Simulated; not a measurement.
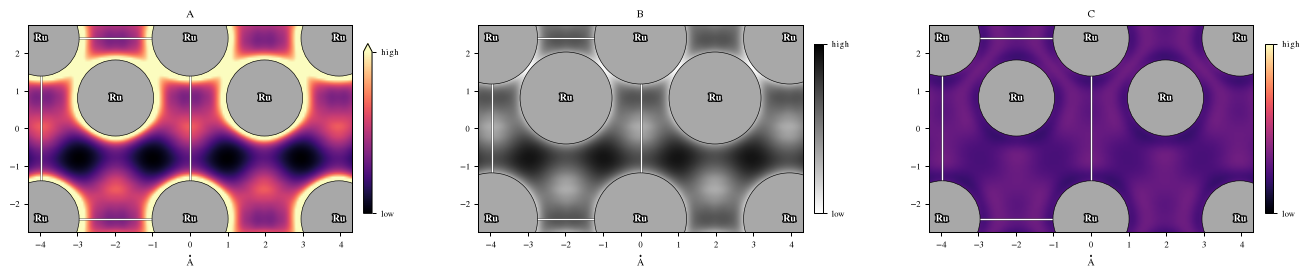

Ru: 3 fields on the (011) plane of the calculation cell, with unlabelled colour scales. Grey discs cover the atomic cores.

Space group Cmcm (the run itself found P21/m); a structure from a database of computed crystals, not necessarily the ambient phase; changed on purpose from its base cell (band edges of the strained film's bulk); computed pressure about 8 GPa in this cell; computed without spin polarisation.

Level of theory: DFT LDA, scalar-relativistic, plane waves, PAW.

Question: The panels show electron localisation function, electrostatic potential energy of an electron and valence pseudo-density in some order. Assign them.

Answer: Panel A: valence pseudo-density. Panel B: electrostatic potential energy of an electron (low next to the atoms, rising into the space between them). Panel C: electron localisation function.

Timing: the LDA single point behind this (4 atoms in its input) took 3.4 s of wall time on 4 threads of Intel Xeon 6975P-C (Granite Rapids), with a peak memory of 0.62 GiB. The host was shared with other jobs. The program was a development build.
